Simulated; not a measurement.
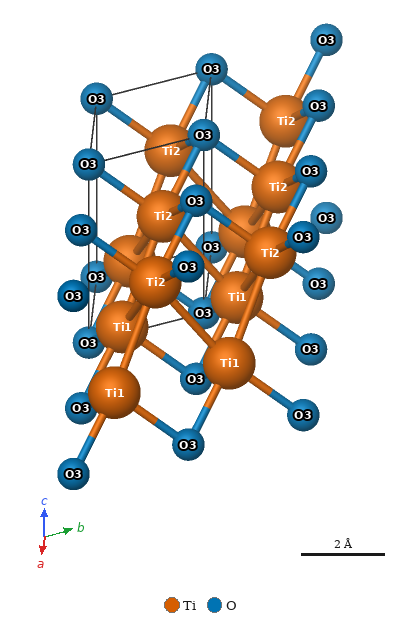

The structure as given in the input (ball-and-stick view of the cell of the calculation, repeated 3 × 2 × 1, seen at an oblique angle; atoms are numbered from 1 in the order of the input). An atom can appear more than once, as a periodic image.

**What a change does: single-point calculation on Ti₂O**

System: Ti₂O (P-3m1, 3 atoms in the cell).
Method of run 1: DFT r2SCAN, scalar-relativistic, plane waves, PAW, no spin polarisation.

The structure derives from an entry of the Crystallography Open Database. Text and figures count atoms from 1; the logs count them from 0 in places.

## Input, run 1
```yaml
crystal:
  lattice:
    - [3.1023233269, 0.0, 0.0]
    - [-1.5511616634, 2.6866908118, 0.0]
    - [0.0, 0.0, 5.0083098366]
  atoms:
    - { symbol: Ti, position: [0.6666666667, 0.3333333333, 0.27874] }
    - { symbol: Ti, position: [0.3333333333, 0.6666666667, 0.72126] }
    - { symbol: O, position: [0.0, 0.0, 0.0] }
basis:
  ecutwfc: 500
kpoints:
  mp_grid: { grid: [18, 18, 10] }
hamiltonian:
  xc: r2scan
scf:
  occupations: { method: gaussian, width: 0.1 }
  lower_state_search: "off"
output:
  forces: true
  stress: true
  eigenvalues: true
```

Launched with:
```bash
dft run input.yaml --threads 1 --pin off --max-ram 2560MiB --backend cpu --events-out ev --progress --plain --runs-dir out
```

Hardware: 1 thread of Intel Xeon @ 2.50GHz (Skylake/Cascade Lake), 189 GiB of memory available, shared host.

## Output, shortened to warnings, some set-up lines, iterations and results (run 1)
```
Basis set: ecut = 500 eV, 1087 PW (Γ), exchange–correlation on 96×96×160 points (64 copies of the dense FFT grid, shifted against one another)
Symmetry: 12 space group operations
k-points: 330 of 3240
Initial density: superposition of atomic densities (neutral atoms: chi_scale 0, normalization atom), corrected by the library's trained network
[...]
SCF iter   1: F=-5580.147195 eV  HF=-5580.188622 eV  |F-HF|=4.14e-2  |Δ(HF+E_count)|=         —  Δρ=1.98e-2  dr2=1.73e-1  dr2_τ=7.56e-2  ethr=1.77e-3  ⟨swp⟩=4.1  Hψ=24122  …
SCF iter   2: F=-5580.243092 eV  HF=-5580.248719 eV  |F-HF|=5.63e-3  |Δ(HF+E_count)|=   6.01e-2  Δρ=6.88e-3  dr2=2.02e-2  dr2_τ=3.25e-3  ethr=5.78e-4  ⟨swp⟩=2.4  Hψ=14497  …
SCF iter   3: F=-5580.247406 eV  HF=-5580.249343 eV  |F-HF|=1.94e-3  |Δ(HF+E_count)|=   6.25e-4  Δρ=3.58e-3  dr2=7.07e-3  dr2_τ=2.79e-4  ethr=6.73e-5  ⟨swp⟩=2.0  Hψ=8469  …
SCF iter   4: F=-5580.249220 eV  HF=-5580.249743 eV  |F-HF|=5.22e-4  |Δ(HF+E_count)|=   3.99e-4  Δρ=7.46e-4  dr2=9.12e-4  dr2_τ=1.77e-5  ethr=2.36e-5  ⟨swp⟩=2.1  Hψ=8833  …
SCF iter   5: F=-5580.249605 eV  HF=-5580.249640 eV  |F-HF|=3.44e-5  |Δ(HF+E_count)|=   1.03e-4  Δρ=4.03e-4  dr2=8.50e-5  dr2_τ=8.44e-6  ethr=3.04e-6  ⟨swp⟩=2.0  Hψ=9354  …
SCF iter   6: F=-5580.249633 eV  HF=-5580.249636 eV  |F-HF|=2.68e-6  |Δ(HF+E_count)|=   3.89e-6  Δρ=1.18e-4  dr2=7.07e-6  dr2_τ=3.14e-7  ethr=2.83e-7  ⟨swp⟩=2.0  Hψ=8616  …
SCF iter   7: F=-5580.249636 eV  HF=-5580.249637 eV  |F-HF|=2.73e-7  |Δ(HF+E_count)|=   1.09e-6  Δρ=4.25e-5  dr2=5.91e-7  dr2_τ=5.80e-8  ethr=2.36e-8  ⟨swp⟩=2.0  Hψ=8577  …
SCF iter   8: F=-5580.249637 eV  HF=-5580.249637 eV  |F-HF|=1.11e-8  |Δ(HF+E_count)|=   8.03e-9  Δρ=8.56e-6  dr2=2.87e-8  dr2_τ=2.22e-9  ethr=3.33e-10  ⟨swp⟩=5.1  Hψ=25835  …
SCF 1 converged in 8 iterations: F = -5580.249637 eV  dr2 = 2.87e-8
SCF converged after 8 iterations
Free energy (F): -5580.249637 eV
Harris-Foulkes:  -5580.249637 eV  (|F-HF|=1.11e-8)
Internal energy: -5580.244758 eV  (E = F + TS)
E sigma→0 (E₀):  -5580.247197 eV
Entropy (-TS):   -0.004879 eV (-1.626 meV/atom)
Fermi energy:    13.195512 eV
--- Per-component energies (eV) ---
  E_band       = -356.356686
  E_kinetic    = 714.521046
  E_local      = -1896.859598  (includes V_loc(G=0)·N_el)
  E_nonlocal   = 60.979327
  E_hartree    = 752.147459
  E_xc         = -258.331713
  E_vxc        = -369.664375  (∫ρ·V_xc dr)
  E_paw        = -2271.757494  (= ΣΔE_a)
  E_vpaw       = -394.461507  (= ΣTr[D̂ρ^β])
  E_aug_tail   = 0.001201  (compensation charges beyond the density's cutoff)
  E_vtau       = 24.834107  (kinetic-family band-sum trace: ∫τ·v_τ [+ j·A + Jᵃ·Aᵃ] dr)
  E_ewald      = -2680.406131
  E_core_change = -0.538855  (= ΣΔE_core)
  E_smearing   = -0.004879  (= −TS)
  E_closure    = -0.000000  (closes the sum)
  Σ components = -5580.249637   (vs F -5580.249637, Δ=0.00e0)
--- Forces (eV/Å), atoms counted from 1 ---
  atom   1  Ti     0.00000000    -0.00000000    -0.85880375
  atom   2  Ti    -0.00000000     0.00000000     0.85880375
  atom   3  O      0.00000000     0.00000000     0.00000000
  max |Σ_I F_I| component: 1.85e-17 eV/Å
--- Stress (GPa, compression-positive) ---
      -21.909524       0.000000      -0.000000
        0.000000     -21.909524      -0.000000
       -0.000000      -0.000000     -17.977957
  P = ⅓ Tr σ = -20.5990 GPa (-205.990 kbar)
```

The input of run 2 differs as follows (lines with − go, lines with + come):
```diff
-    - [3.1023233269, 0.0, 0.0]
-    - [-1.5511616634, 2.6866908118, 0.0]
-    - [0.0, 0.0, 5.0083098366]
+    - [2.9766556588, 0.0, 0.0]
+    - [-1.4883278294, 2.5778594189, 0.0]
+    - [0.0, 0.0, 4.8054352321]
```

What does this change do to the results?

With the same functional and potentials, run 2 lies 130.4 meV per atom lower. The pressure goes from −20.60 to −3.12 GPa. The largest force goes from 0.859 to 1.003 eV/Å. The volume per atom goes from 13.91 to 12.29 Å³. The number of SCF iterations is the same. The plane waves at Γ go from 1087 to 941.

## Output, shortened to warnings, some set-up lines, iterations and results (run 2)
```
Basis set: ecut = 500 eV, 941 PW (Γ), exchange–correlation on 96×96×144 points (64 copies of the dense FFT grid, shifted against one another)
Symmetry: 12 space group operations
k-points: 330 of 3240
Initial density: superposition of atomic densities (neutral atoms: chi_scale 0, normalization atom), corrected by the library's trained network
[...]
SCF iter   1: F=-5580.558145 eV  HF=-5580.538039 eV  |F-HF|=2.01e-2  |Δ(HF+E_count)|=         —  Δρ=2.01e-2  dr2=1.47e-1  dr2_τ=9.55e-2  ethr=1.77e-3  ⟨swp⟩=4.2  Hψ=24785  …
SCF iter   2: F=-5580.633845 eV  HF=-5580.640451 eV  |F-HF|=6.61e-3  |Δ(HF+E_count)|=   1.02e-1  Δρ=7.89e-3  dr2=2.31e-2  dr2_τ=2.40e-3  ethr=4.90e-4  ⟨swp⟩=2.0  Hψ=13860  …
SCF iter   3: F=-5580.638605 eV  HF=-5580.640805 eV  |F-HF|=2.20e-3  |Δ(HF+E_count)|=   3.54e-4  Δρ=3.85e-3  dr2=7.04e-3  dr2_τ=2.97e-4  ethr=7.71e-5  ⟨swp⟩=2.0  Hψ=8751  …
SCF iter   4: F=-5580.640660 eV  HF=-5580.641124 eV  |F-HF|=4.64e-4  |Δ(HF+E_count)|=   3.19e-4  Δρ=1.36e-3  dr2=9.03e-4  dr2_τ=4.94e-5  ethr=2.35e-5  ⟨swp⟩=2.0  Hψ=9342  …
SCF iter   5: F=-5580.640710 eV  HF=-5580.641060 eV  |F-HF|=3.49e-4  |Δ(HF+E_count)|=   6.45e-5  Δρ=9.79e-4  dr2=4.07e-4  dr2_τ=4.18e-5  ethr=3.01e-6  ⟨swp⟩=2.0  Hψ=9899  …
SCF iter   6: F=-5580.640958 eV  HF=-5580.640984 eV  |F-HF|=2.57e-5  |Δ(HF+E_count)|=   7.56e-5  Δρ=3.04e-4  dr2=4.34e-5  dr2_τ=1.40e-6  ethr=1.36e-6  ⟨swp⟩=2.0  Hψ=9056  …
SCF iter   7: F=-5580.640981 eV  HF=-5580.640982 eV  |F-HF|=1.20e-6  |Δ(HF+E_count)|=   1.95e-6  Δρ=8.06e-5  dr2=2.09e-6  dr2_τ=1.53e-7  ethr=1.45e-7  ⟨swp⟩=2.0  Hψ=8540  …
SCF iter   8: F=-5580.640982 eV  HF=-5580.640982 eV  |F-HF|=8.04e-9  |Δ(HF+E_count)|=   1.03e-7  Δρ=1.18e-5  dr2=4.80e-8  dr2_τ=1.79e-9  ethr=3.33e-10  ⟨swp⟩=3.2  Hψ=23197  …
SCF 1 converged in 8 iterations: F = -5580.640982 eV  dr2 = 4.80e-8
SCF converged after 8 iterations
Free energy (F): -5580.640982 eV
Harris-Foulkes:  -5580.640982 eV  (|F-HF|=8.04e-9)
Internal energy: -5580.636785 eV  (E = F + TS)
E sigma→0 (E₀):  -5580.638883 eV
Entropy (-TS):   -0.004197 eV (-1.399 meV/atom)
Fermi energy:    15.248516 eV
--- Per-component energies (eV) ---
  E_band       = -296.468788
  E_kinetic    = 723.619787
  E_local      = -1738.040720  (includes V_loc(G=0)·N_el)
  E_nonlocal   = 61.075414
  E_hartree    = 700.962187
  E_xc         = -261.111116
  E_vxc        = -373.539576  (∫ρ·V_xc dr)
  E_paw        = -2273.037941  (= ΣΔE_a)
  E_vpaw       = -396.364540  (= ΣTr[D̂ρ^β])
  E_aug_tail   = 0.001273  (compensation charges beyond the density's cutoff)
  E_vtau       = 24.857624  (kinetic-family band-sum trace: ∫τ·v_τ [+ j·A + Jᵃ·Aᵃ] dr)
  E_ewald      = -2793.566814
  E_core_change = -0.538855  (= ΣΔE_core)
  E_smearing   = -0.004197  (= −TS)
  E_closure    = -0.000000  (closes the sum)
  Σ components = -5580.640982   (vs F -5580.640982, Δ=0.00e0)
--- Forces (eV/Å), atoms counted from 1 ---
  atom   1  Ti    -0.00000000     0.00000000    -1.00255514
  atom   2  Ti     0.00000000    -0.00000000     1.00255514
  atom   3  O      0.00000000     0.00000000     0.00000000
  max |Σ_I F_I| component: 6.57e-32 eV/Å
--- Stress (GPa, compression-positive) ---
       -5.252830      -0.000000      -0.000000
        0.000000      -5.252830       0.000000
       -0.000000       0.000000       1.146386
  P = ⅓ Tr σ = -3.1198 GPa (-31.198 kbar)
```

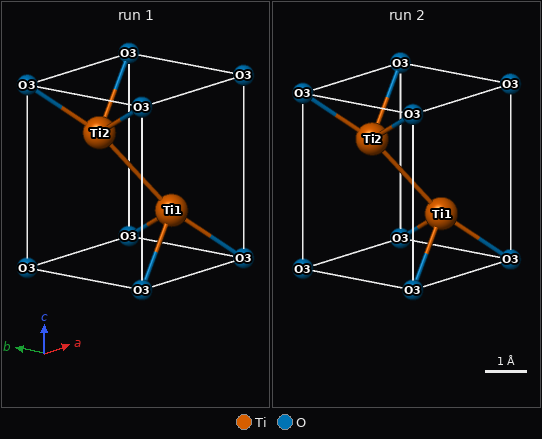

The two input geometries at one scale (ball-and-stick view of the cell of the calculation, seen at an oblique angle). The atoms keep their places relative to the cell (all moves are under 0.005 Å). Cell: a = b 3.102 → 2.977 Å (−4.1 %), c 5.008 → 4.805 Å (−4.1 %). Volume −11.7 %. Among the contacts that change: Ti1–Ti2 2.850 → 2.734 Å, Ti1–O3 2.271 → 2.179 Å.

## The two runs side by side

| quantity | run 1 | run 2 |
| --- | --- | --- |
| outcome | converged | converged |
| free energy per atom (eV) | −1860.0832 | −1860.2137 |
| energy per atom, smearing taken to zero (eV) | −1860.0824 | −1860.2130 |
| gap on the mesh (eV) | 0.00 | 0.00 |
| pressure (GPa) | −20.60 | −3.12 |
| volume per atom (Å³) | 13.91 | 12.29 |
| largest force (eV/Å) | 0.859 | 1.003 |
| SCF iterations | 8 | 8 |
| irreducible k-points | 330 | 330 |
| plane waves at Γ | 1087 | 941 |
| wall time (shared host) | 63 s | 66 s |

For run 1: The cell is under a tension of 21 GPa at this level, so it is not at its volume of zero pressure.
